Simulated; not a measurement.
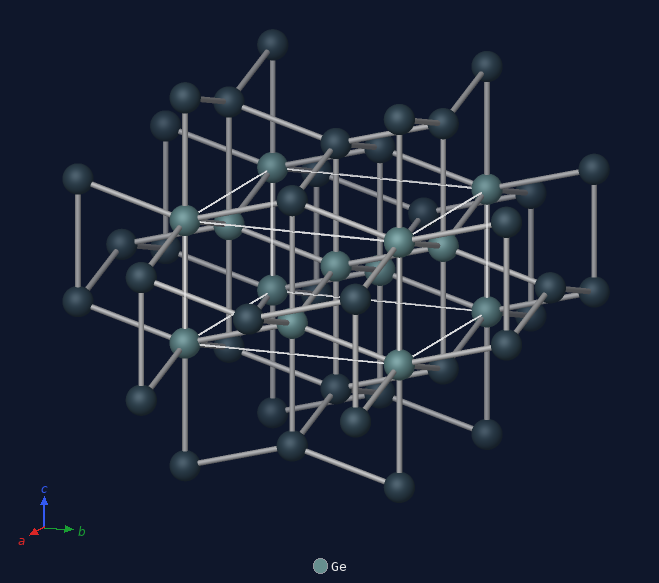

An orthographic ball-and-stick view of the structure, slightly off an axis. Lines trace the edges of the conventional unit cell. Neighbours across the faces are drawn wherever a bond reaches them, in fainter colours.

Ge, β-tin type, space group I4_1/amd (No. 141), a = 5.207 Å, b = 5.207 Å, c = 2.846 Å, α = 90.00°, β = 90.00°, γ = 90.00°. Starting structure: a structure listed in the Materials Project. Earlier steps of the study may have refined or changed the cell and positions. It went into a calculation with the program.

This one geometry was computed with an electronic-structure code (DFT, plane waves, PAW) at four levels of theory: r2SCAN, PBE with spin-orbit coupling, PBE and PBEsol.

### Which level gives the highest pressure at this volume, and what does that say about its equilibrium volume?

Highest: PBE with spin-orbit coupling (0.0 GPa) and PBE (0.0 GPa), which points to the largest equilibrium volume. Lowest, with the smallest volume: PBEsol (-3.6 GPa). Levels within 0.5 GPa of each other can't be told apart.

### How does the band gap change with the level of theory?

All levels give a metal.

### Collect the results in a table.

| level | cutoff (eV) | k-mesh of the run's cell | gap (eV) | pressure (GPa) |
| --- | --- | --- | --- | --- |
| r2SCAN | 500 | 16×16×16 | metal | -2.4 |
| PBE with spin-orbit coupling | 420 | 16×16×16 | metal | 0.0 |
| PBE | 420 | 16×16×16 | metal | 0.0 |
| PBEsol | 420 | 16×16×16 | metal | -3.6 |

Gaps are taken on the k-mesh or band path of each run.

Wall-clock times with 2 atoms in the input: PBEsol single point, 54 s; PBE single point, 55 s; r2SCAN single point, 91 s; PBE single point with spin-orbit coupling, 1.7 min. They ran on one thread of Arm Neoverse V1. Launch command: `dft run input.yaml --threads 1 --pin off --max-ram 2560MiB --backend cpu --events-out ev --progress --plain --runs-dir out`. Each time covers all that its run computed. The hosts were shared with other jobs. The program was a development build.
